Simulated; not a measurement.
```xyz
6
Lattice="4.0024 0.0000 0.0000 0.0000 4.0024 0.0000 0.0000 0.0000 8.7645" Properties=species:S:1:pos:R:3 pbc="T T T"
Ca    0.0000    2.0012    1.2126
Ca    2.0012    0.0000    7.5518
H     0.0000    0.0000    0.0000
H     2.0012    2.0012    0.0000
I     0.0000    2.0012    5.9799
I     2.0012    0.0000    2.7846
```

Space group P4/nmm; started from the measured structure prototype, which need not be the ambient phase.

All numbers below come from DFT, r2SCAN+rVV10, plane waves, PAW.

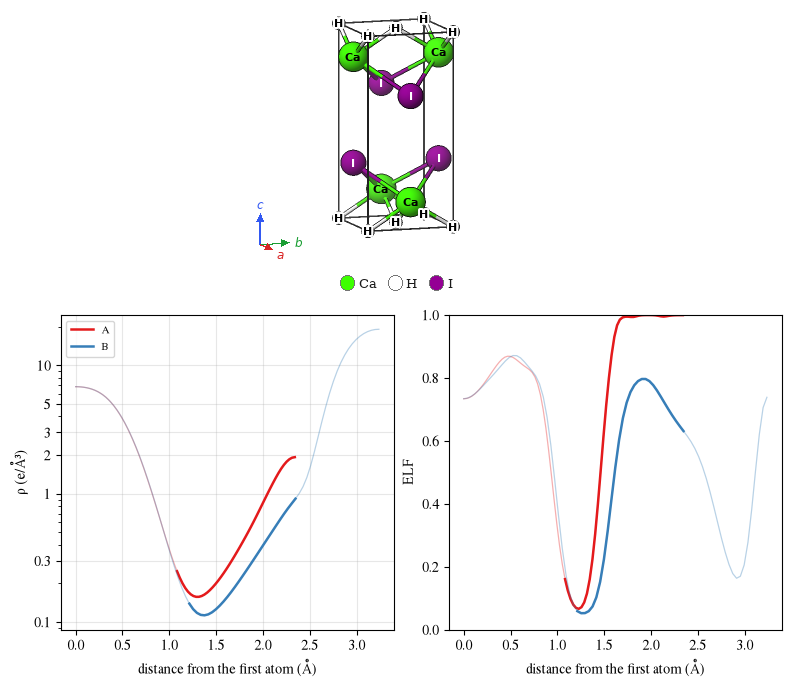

CaHI. Valence pseudo-density and electron localisation function along straight lines between neighbouring atoms. Thin, pale parts lie inside the atomic spheres. The structure is drawn too.

Core electrons are frozen (PAW), and the valence fields are smoothed inside the atomic spheres.

Which curve belongs to which contact (Ca–H and Ca–I)? The first atom named is at distance zero.

Answer. Curve A: Ca–H (2.34 Å): ρ at the midpoint is about 0.18 e/Å³; the ELF climbs to about 1 towards the hydrogen. Curve B: Ca–I (3.24 Å): ρ at the midpoint is about 0.16 e/Å³, with its minimum of 0.11 e/Å³ about 1.4 Å from Ca; the ELF peaks at about 0.80 in the valence shell of I, 1.3 Å from its nucleus, and falls to about 0.05 next to Ca; an ionic contact with no shared pair.

Cost: the r2SCAN+rVV10 relaxation behind this (6 atoms in its input) took 72 s of wall time on 2 threads of AMD EPYC 7R13 (Zen 3), with a peak memory of 1 GiB. Command: `dft run input.yaml --threads 2 --pin off --max-ram 18432MiB --backend cpu --events-out ev --progress --plain --runs-dir out`. The host was shared, and the program was a development build.
